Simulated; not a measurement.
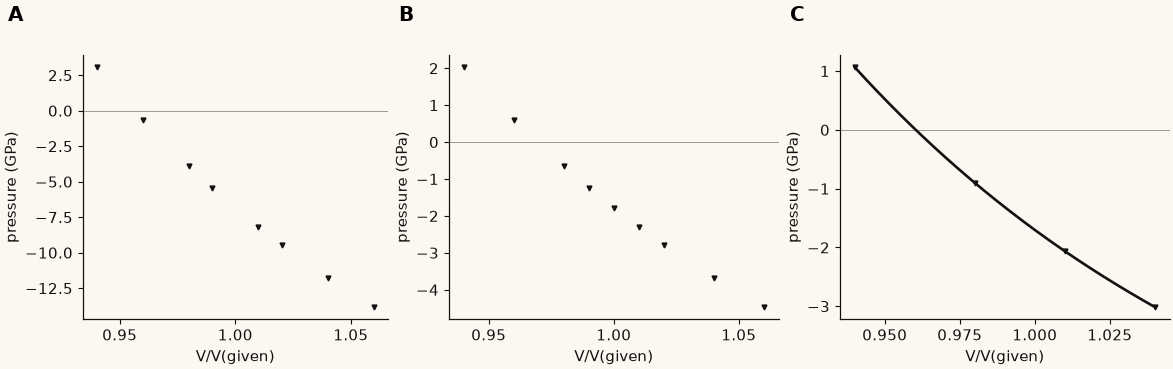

Each panel shows the pressure against V/V(given) for one of these solids: AgI, Fm-3m (No. 225), 27.9 Å³/atom; CdS, F-43m (No. 216), 25.5 Å³/atom; TiPd, Pm-3m (No. 221), 16.1 Å³/atom.

Calculation: periodic Kohn-Sham DFT of a crystal at fixed atoms, scaled to the stated factor times the given cell; pressure positive in compression. Level: PBEsol.

**Which panel belongs to which solid?**

A is TiPd (pressure from −13.8 GPa to 3.1 GPa); B is CdS (pressure from −4.467 GPa to 2.027 GPa); C is AgI (pressure from −3.013 GPa to 1.065 GPa).

For AgI, limits of the calculation: no spin-orbit coupling on heavy atoms; small gap, it may come from the mesh.

Run times: 20 timed runs behind this (inputs of 2 atoms) took 3.3 to 12 s of wall time each (median 6.7 s), on one thread of various Intel Xeon processors. The hosts were shared, so the times are rough. The program was a development build.
